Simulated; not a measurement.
**Two runs on Cu2O**

System: Cu2O (P4₂/nnm, 6 atoms in the cell).
Method of run A: DFT PBE, scalar-relativistic, plane waves, PAW, no spin polarisation.

The structure derives from an entry of the Crystallography Open Database. Text and figures count atoms from 1; the logs count them from 0 in places.

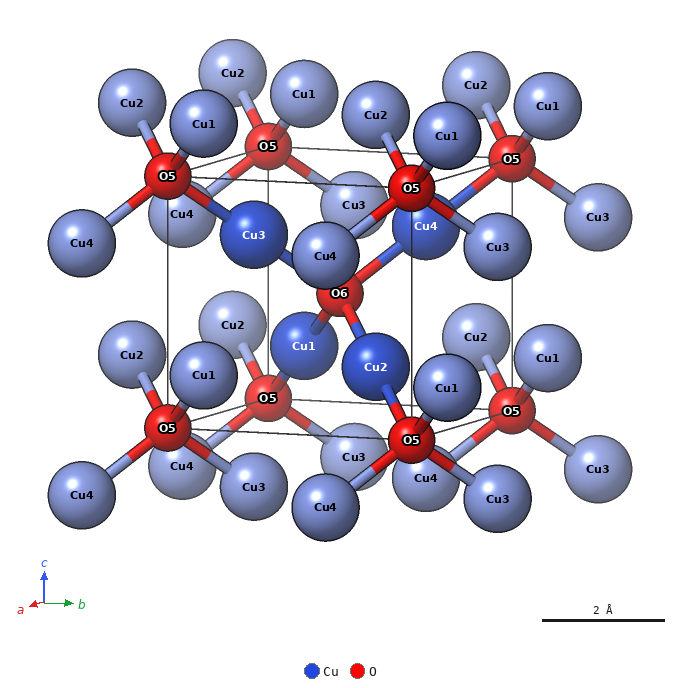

**Figure 1.** The starting structure (ball-and-stick view of the cell of the calculation, set on other vectors, seen slightly off an axis; neighbours outside the cell are drawn fainter; atoms are numbered from 1 in the order of the input).

### Input file, run A
```yaml
crystal:
  lattice:
    - [4.1692938136, 0.0, 0.0]
    - [0.0, 4.3304778527, 0.0]
    - [0.0, 0.0, 4.3304778527]
  atoms:
    - { symbol: Cu, position: [0.25, 0.25, 0.25] }
    - { symbol: Cu, position: [0.25, 0.75, 0.75] }
    - { symbol: Cu, position: [0.75, 0.75, 0.25] }
    - { symbol: Cu, position: [0.75, 0.25, 0.75] }
    - { symbol: O, position: [0.0, 0.0, 0.0] }
    - { symbol: O, position: [0.5, 0.5, 0.5] }
basis:
  ecutwfc: 420
kpoints:
  mp_grid: { grid: [8, 8, 8] }
hamiltonian:
  xc: pbe
scf:
  occupations: { method: gaussian, width: 0.02 }
output:
  forces: true
  stress: true
  eigenvalues: true
relax:
  adjacent_minimum: "off"
  f_tol: 0.008
  max_steps: 40
  cell: { stress_tol: 0.015, fix: [a, angles] }
```

Launched with:
```bash
dft run input.yaml --threads 1 --pin off --max-ram 2560MiB --backend cpu --events-out ev --progress --plain --runs-dir out
```

Hardware: 1 thread of AMD EPYC (Zen 3), 24 GiB of memory available, shared host.

### Output, shortened to warnings, some set-up lines, iterations and results (run A)
```
Basis set: ecut = 420 eV, 1525 PW (Γ), exchange–correlation on 60×60×60 points (8 copies of the dense FFT grid, shifted against one another)
Symmetry: 16 space group operations
k-points: 75 of 512
Initial density: superposition of atomic densities (neutral atoms: chi_scale 0, normalization atom), corrected by the library's trained network
[...]
SCF iter   1: F=—  HF=-27632.979798 eV  |F-HF|=—  |Δ(HF+E_count)|=         —  Δρ=1.65e-3  dr2=1.13e-3  ethr=1.77e-3  ⟨swp⟩=6.1  Hψ=13633  notcnv=0
SCF iter   2: F=—  HF=-27632.980800 eV  |F-HF|=—  |Δ(HF+E_count)|=   1.00e-3  Δρ=6.83e-4  dr2=2.32e-4  ethr=1.28e-6  ⟨swp⟩=3.1  Hψ=8574  notcnv=0  defer=115
SCF iter   3: F=—  HF=-27632.980969 eV  |F-HF|=—  |Δ(HF+E_count)|=   1.68e-4  Δρ=8.47e-4  dr2=3.28e-4  ethr=2.64e-7  ⟨swp⟩=2.0  Hψ=7146  notcnv=0  defer=115
SCF iter   4: F=—  HF=-27632.980974 eV  |F-HF|=—  |Δ(HF+E_count)|=   5.33e-6  Δρ=1.73e-4  dr2=1.61e-5  ethr=2.64e-7  ⟨swp⟩=2.0  Hψ=5250  notcnv=0  defer=115
SCF iter   5: F=—  HF=-27632.980836 eV  |F-HF|=—  |Δ(HF+E_count)|=   1.38e-4  Δρ=8.53e-5  dr2=7.41e-6  ethr=1.83e-8  ⟨swp⟩=2.0  Hψ=5843  notcnv=0  defer=115
[... 50 lines ...]
SCF iter   5: F=—  HF=-27632.985488 eV  |F-HF|=—  |Δ(HF+E_count)|=  8.73e-11  Δρ=2.26e-7  dr2=3.18e-11  ethr=1.00e-12  ⟨swp⟩=2.0  Hψ=5341  notcnv=0
SCF iter   6: F=—  HF=-27632.985488 eV  |F-HF|=—  |Δ(HF+E_count)|=  3.64e-11  Δρ=1.21e-7  dr2=1.23e-11  ethr=1.00e-12  ⟨swp⟩=5.0  Hψ=16432  notcnv=0
SCF iter   7: F=-27632.985488 eV  HF=-27632.985488 eV  |F-HF|=3.64e-12  |Δ(HF+E_count)|=  1.46e-11  Δρ=5.74e-8  dr2=1.54e-12  ethr=1.00e-12  ⟨swp⟩=4.2  Hψ=13581  notcnv=0
SCF 7 converged in 7 iterations: F = -27632.985488 eV  dr2 = 1.54e-12
relax step   7: F+E_penalty+E_count = -27632.98548820 eV  Δ(F+E_penalty+E_count) = -6.512e-5 eV  max|allowed force component| = 1.110e-16 eV/Å  Δτ_max = 0.0000 Å  P = +0.274 …
basis re-selected at this cell: Δ(F+E_penalty+E_count) = -6.512e-5 eV, ΔP = +0.001 GPa vs the last step (what re-selecting the basis moved, of the pressure what is left beyond the Pulay correction that the steps carried, after the strain that the cell walked since its last selection, with what the …
SCF converged after 7 iterations
Free energy (F): -27632.985488 eV
Harris-Foulkes:  -27632.985488 eV  (|F-HF|=3.64e-12)
Internal energy: -27632.985488 eV  (E = F + TS)
E sigma→0 (E₀):  -27632.985488 eV
Fermi energy:    10.858390 eV
--- Per-component energies (eV) ---
  E_band       = -1858.187400
  E_kinetic    = 1543.235102
  E_local      = -19902.725939  (includes V_loc(G=0)·N_el)
  E_nonlocal   = 1677.207665
  E_hartree    = 8684.731713
  E_xc         = -497.883190
  E_vxc        = -639.945405  (∫ρ·V_xc dr)
  E_paw        = -6982.699150  (= ΣΔE_a)
  E_vpaw       = -1905.427842  (= ΣTr[D̂ρ^β])
  E_aug_tail   = 0.005750  (compensation charges beyond the density's cutoff)
  E_ewald      = -12154.857438
  E_smearing   = -0.000000  (= −TS)
  E_closure    = 0.000000  (closes the sum)
  Σ components = -27632.985488   (vs F -27632.985488, Δ=0.00e0)
--- Forces (eV/Å), atoms counted from 1 ---
  atom   1  Cu    -0.00000000    -0.00000000     0.00000000
  atom   2  Cu     0.00000000     0.00000000     0.00000000
  atom   3  Cu    -0.00000000     0.00000000    -0.00000000
  atom   4  Cu     0.00000000    -0.00000000     0.00000000
  atom   5  O      0.00000000     0.00000000     0.00000000
  atom   6  O      0.00000000     0.00000000    -0.00000000
  max |Σ_I F_I| component: 7.57e-29 eV/Å
--- Stress (GPa, compression-positive) ---
        0.815001      -0.000000       0.000000
        0.000000       0.003033       0.000000
        0.000000       0.000000       0.003033
  P = ⅓ Tr σ = 0.2737 GPa (2.737 kbar)
--- Relaxed structure (5 steps of the walk, 5 accepted, 2 SCFs on fresh bases) ---
  F+E_penalty+E_count = -27632.98548820 eV   max|allowed force component| = 1.110e-16 eV/Å   (the final SCF, on the basis selected at the relaxed cell)
  cell:  # Å, volume = 79.1637 Å³
    - [4.1692938136, -1.2857720297788611e-127, 0.0]
    - [-1.3354797113160884e-127, 4.3574435174692265, 0.0]
    - [0.0, 0.0, 4.3574435174692265]
  atoms:
    - { symbol: Cu, position: [0.25, 0.24999999999999997, 0.24999999999999997] }
[...]
```

The input of run B differs as follows (lines with − go, lines with + come):
```diff
+  ecutrho_ratio: 9
+  n_extra_bands: 2
```

What does this change do to the results?

The energy doesn't change within 0.01 meV per atom. The SCF takes 47 iterations over all geometry steps against 46.

### Output, shortened to warnings, some set-up lines, iterations and results (run B)
```
Basis set: ecut = 420 eV, 1525 PW (Γ), exchange–correlation on 90×90×90 points (8 copies of the dense FFT grid, shifted against one another)
Symmetry: 16 space group operations
k-points: 75 of 512
Initial density: superposition of atomic densities (neutral atoms: chi_scale 0, normalization atom), corrected by the library's trained network
[...]
SCF iter   1: F=—  HF=-27632.979641 eV  |F-HF|=—  |Δ(HF+E_count)|=         —  Δρ=1.77e-3  dr2=1.18e-3  ethr=1.77e-3  ⟨swp⟩=6.0  Hψ=11741  notcnv=0
SCF iter   2: F=—  HF=-27632.980711 eV  |F-HF|=—  |Δ(HF+E_count)|=   1.07e-3  Δρ=7.87e-4  dr2=2.88e-4  ethr=1.34e-6  ⟨swp⟩=3.1  Hψ=8620  notcnv=0
SCF iter   3: F=—  HF=-27632.980835 eV  |F-HF|=—  |Δ(HF+E_count)|=   1.23e-4  Δρ=8.80e-4  dr2=3.49e-4  ethr=3.27e-7  ⟨swp⟩=2.1  Hψ=6684  notcnv=0
SCF iter   4: F=—  HF=-27632.980833 eV  |F-HF|=—  |Δ(HF+E_count)|=   2.02e-6  Δρ=2.02e-4  dr2=2.13e-5  ethr=3.27e-7  ⟨swp⟩=2.0  Hψ=4974  notcnv=0
SCF iter   5: F=—  HF=-27632.980837 eV  |F-HF|=—  |Δ(HF+E_count)|=   4.48e-6  Δρ=8.79e-5  dr2=8.88e-6  ethr=2.43e-8  ⟨swp⟩=2.0  Hψ=5550  notcnv=0
[... 51 lines ...]
SCF iter   5: F=—  HF=-27632.985489 eV  |F-HF|=—  |Δ(HF+E_count)|=  3.27e-11  Δρ=1.38e-7  dr2=1.68e-11  ethr=1.00e-12  ⟨swp⟩=1.0  Hψ=3450  notcnv=0
SCF iter   6: F=—  HF=-27632.985489 eV  |F-HF|=—  |Δ(HF+E_count)|=  3.64e-12  Δρ=1.41e-7  dr2=9.47e-12  ethr=1.00e-12  ⟨swp⟩=1.0  Hψ=3450  notcnv=0
SCF iter   7: F=-27632.985489 eV  HF=-27632.985489 eV  |F-HF|=1.09e-11  |Δ(HF+E_count)|=    0.00e0  Δρ=3.47e-8  dr2=8.72e-13  ethr=1.00e-12  ⟨swp⟩=4.3  Hψ=13730  notcnv=0
SCF 7 converged in 7 iterations: F = -27632.985489 eV  dr2 = 8.72e-13
relax step   7: F+E_penalty+E_count = -27632.98548862 eV  Δ(F+E_penalty+E_count) = -6.563e-5 eV  max|allowed force component| = 1.619e-17 eV/Å  Δτ_max = 0.0000 Å  P = +0.273 …
basis re-selected at this cell: Δ(F+E_penalty+E_count) = -6.563e-5 eV, ΔP = +0.001 GPa vs the last step (what re-selecting the basis moved, of the pressure what is left beyond the Pulay correction that the steps carried, after the strain that the cell walked since its last selection, with what the …
SCF converged after 7 iterations
Free energy (F): -27632.985489 eV
Harris-Foulkes:  -27632.985489 eV  (|F-HF|=1.09e-11)
Internal energy: -27632.985489 eV  (E = F + TS)
E sigma→0 (E₀):  -27632.985489 eV
Fermi energy:    10.858348 eV
--- Per-component energies (eV) ---
  E_band       = -1858.190041
  E_kinetic    = 1543.234947
  E_local      = -19902.736564  (includes V_loc(G=0)·N_el)
  E_nonlocal   = 1677.207729
  E_hartree    = 8684.738417
  E_xc         = -497.883140
  E_vxc        = -639.945267  (∫ρ·V_xc dr)
  E_paw        = -6982.699270  (= ΣΔE_a)
  E_vpaw       = -1905.428068  (= ΣTr[D̂ρ^β])
  E_aug_tail   = 0.000245  (compensation charges beyond the density's cutoff)
  E_ewald      = -12154.847852
  E_smearing   = -0.000000  (= −TS)
  E_closure    = 0.000000  (closes the sum)
  Σ components = -27632.985489   (vs F -27632.985489, Δ=0.00e0)
--- Forces (eV/Å), atoms counted from 1 ---
  atom   1  Cu    -0.00000000     0.00000000     0.00000000
  atom   2  Cu     0.00000000     0.00000000     0.00000000
  atom   3  Cu     0.00000000     0.00000000     0.00000000
  atom   4  Cu     0.00000000    -0.00000000     0.00000000
  atom   5  O      0.00000000     0.00000000     0.00000000
  atom   6  O      0.00000000     0.00000000    -0.00000000
  max |Σ_I F_I| component: 6.94e-18 eV/Å
--- Stress (GPa, compression-positive) ---
        0.814710       0.000000       0.000000
        0.000000       0.002713       0.000000
        0.000000       0.000000       0.002713
  P = ⅓ Tr σ = 0.2734 GPa (2.734 kbar)
--- Relaxed structure (5 steps of the walk, 5 accepted, 2 SCFs on fresh bases) ---
  F+E_penalty+E_count = -27632.98548862 eV   max|allowed force component| = 1.619e-17 eV/Å   (the final SCF, on the basis selected at the relaxed cell)
  cell:  # Å, volume = 79.1639 Å³
    - [4.1692938136, -7.138627964994952e-127, 0.0]
    - [-7.414605850093094e-127, 4.357448703185975, 0.0]
    - [0.0, 0.0, 4.357448703185975]
  atoms:
    - { symbol: Cu, position: [0.25, 0.25, 0.25] }
[...]
```

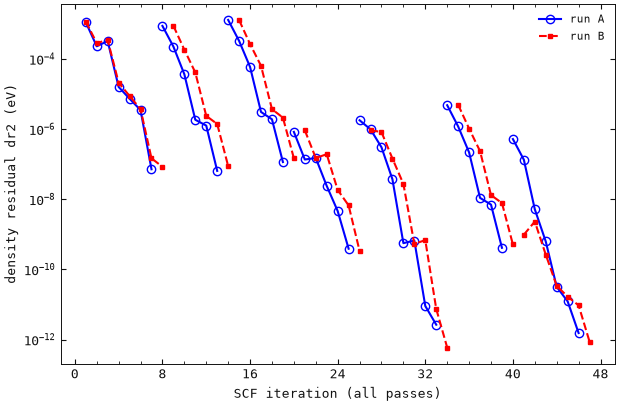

**Figure 2.** Convergence of the two runs: density residual dr2 against the SCF iteration. A break in a curve parts two SCF passes. Run A takes 46 iterations in all, and run B takes 47.

### The two runs side by side

| quantity | run A | run B |
| --- | --- | --- |
| outcome | converged | converged |
| free energy per atom (eV) | −4605.4976 | −4605.4976 |
| gap on the mesh (eV) | 0.41 | 0.41 |
| pressure (GPa) | 0.27 | 0.27 |
| largest force (eV/Å) | 0.000 | 0.000 |
| SCF iterations | 46 | 47 |
| irreducible k-points | 75 | 75 |
| wall time (shared host) | 89 s | 83 s |
